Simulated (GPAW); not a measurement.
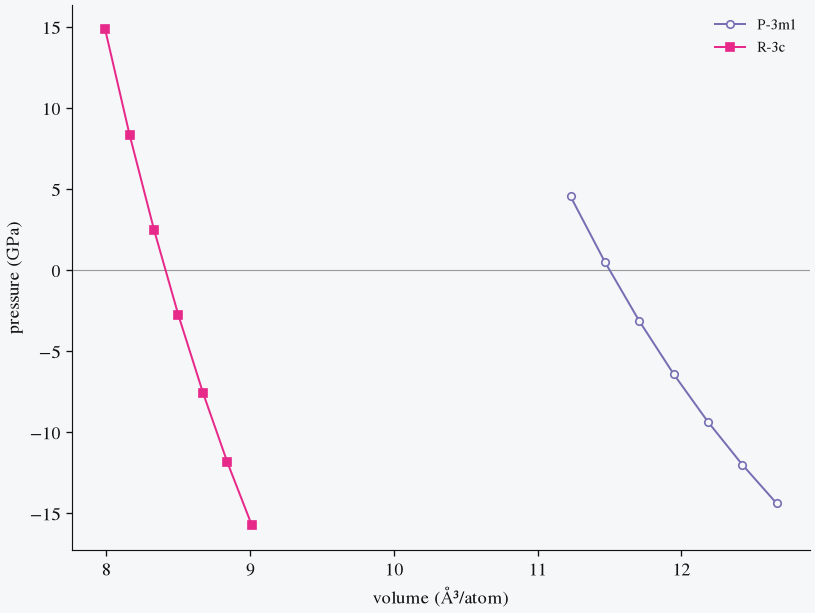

The plot gives the computed pressure against volume, with one curve for each structure, for Al₂O₃.

Calculation (GPAW 26.7.0): PAW DFT in plane waves, on a grid or in atomic orbitals, no spin polarisation; energies at scaled volumes of the given cell, shape and fractions fixed, counted from the fit's minimum, third-order Birch-Murnaghan fit. Level: LDA.

- occupations: Fermi–Dirac
- smearing width: 0.05 eV
- potentials: GPAW PAW data sets (gpaw data 1.2.1)
- wave cutoff: 800 eV

Settings that differ: P-3m1: k mesh 8×8×3; R-3c: k mesh 5×5×5.

Give the values behind the plot as a table.

P-3m1:
```json
{"volume (Å³/atom)": "11.23", "pressure (GPa)": "4.55"}
{"volume (Å³/atom)": "11.47", "pressure (GPa)": "0.51"}
{"volume (Å³/atom)": "11.71", "pressure (GPa)": "-3.13"}
{"volume (Å³/atom)": "11.95", "pressure (GPa)": "-6.40"}
{"volume (Å³/atom)": "12.18", "pressure (GPa)": "-9.35"}
{"volume (Å³/atom)": "12.42", "pressure (GPa)": "-11.99"}
{"volume (Å³/atom)": "12.66", "pressure (GPa)": "-14.38"}
```

R-3c:
```json
{"volume (Å³/atom)": "7.9917", "pressure (GPa)": "14.85"}
{"volume (Å³/atom)": "8.1617", "pressure (GPa)": "8.35"}
{"volume (Å³/atom)": "8.3318", "pressure (GPa)": "2.49"}
{"volume (Å³/atom)": "8.5018", "pressure (GPa)": "-2.79"}
{"volume (Å³/atom)": "8.6718", "pressure (GPa)": "-7.55"}
{"volume (Å³/atom)": "8.8419", "pressure (GPa)": "-11.85"}
{"volume (Å³/atom)": "9.0119", "pressure (GPa)": "-15.73"}
```

Caveats: shape and atomic fractions are frozen while scaling, which makes layered, chain and framework solids too stiff.

Timing: of two timed runs behind this (LDA equation of state; inputs of 5 to 10 atoms), the shorter took 3.2 min of wall time and the longer 12 min, on one thread of Arm Neoverse V1 or Arm Neoverse V2. The hosts were shared with other jobs.
